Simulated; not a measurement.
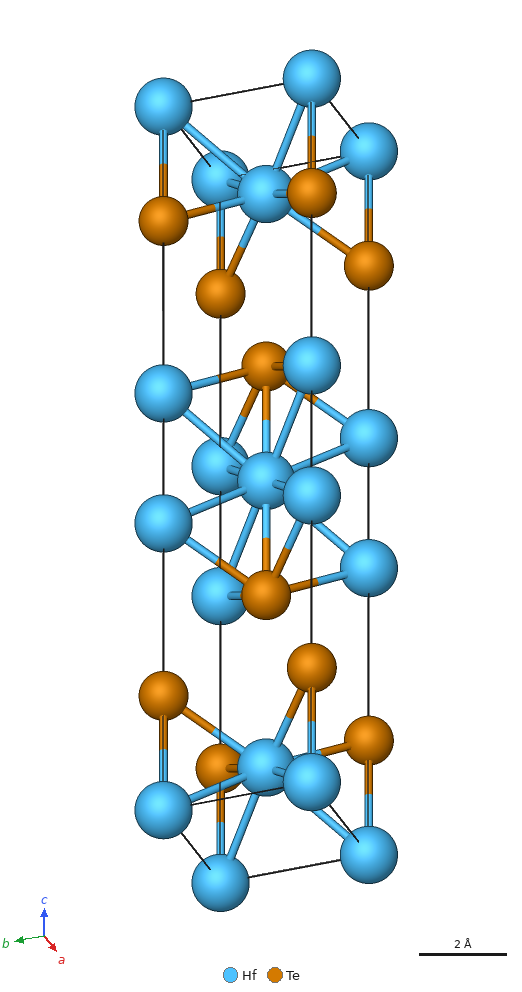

This ball-and-stick model is shown from a general direction. The conventional unit cell is drawn as a box.

- The formula is Hf$_{3}$Te$_{2}$.
- The symmetry is that of I4/mmm (No. 139), on a body-centred tetragonal lattice.
- It has 10 atoms to the cell (6 Hf, 4 Te).
- Around each Te lie five Hf at about 2.9 to 3.0 Å. Hf takes two kinds of site: 4e with four Te and four Hf in a distorted cubic arrangement (about 2.9 Å to Te, 3.1 Å to Hf); 2a with eight Hf and two Te (about 3.1 Å to Hf, 3.0 Å to Te). Some metal-metal contacts may not be counted.
- The contacts within bonding distance build Hf3Te2 layers parallel to (001).

The structure comes from a structure listed in the Materials Project. Earlier steps of the study may have refined or changed the cell and positions. An electronic-structure calculation with the program was run on it.

Run time: the PBE single point behind this (5 atoms in its input) took 7.4 s of wall time on one thread of Intel Xeon 6975P-C (Granite Rapids), with a peak memory of 0.56 GiB. The host was shared, and the program was a development build.
